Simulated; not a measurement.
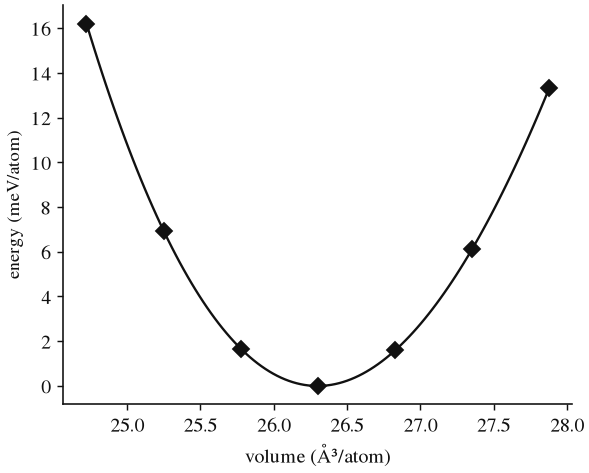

The figure shows the energy against volume for MgSe, space group P6_3mc (No. 186).

Cell as given: a = 4.221 Å, b = 4.221 Å, c = 6.817 Å, α = 90.00°, β = 90.00°, γ = 120.00°; 4 atoms.

Calculation: plane-wave DFT, no spin polarisation; energies at scaled volumes of the given cell, shape and fractions fixed, counted from the fit's minimum, third-order Birch-Murnaghan fit. Level: r2SCAN.

```tsv
setting	value
k mesh	7×7×4
occupations	Fermi–Dirac
smearing width	0.05 eV
potentials	built-in PAW
wave cutoff	500 eV
density cutoff	2000 eV
```

Tabulate the plotted points.

```csv
volume (Å³/atom),energy (meV/atom)
24.72,16.20
25.25,6.94
25.77,1.67
26.30,0.00
26.83,1.59
27.35,6.12
27.88,13.31
```

Caveats: shape and atomic fractions are frozen while scaling, which makes layered, chain and framework solids too stiff.

Cost: a run of the r2SCAN equation of state behind this (4 atoms in its input) took 77 s of wall time on one thread of Intel Xeon at 2.3 GHz. The host was shared with other jobs. The program was a development build.
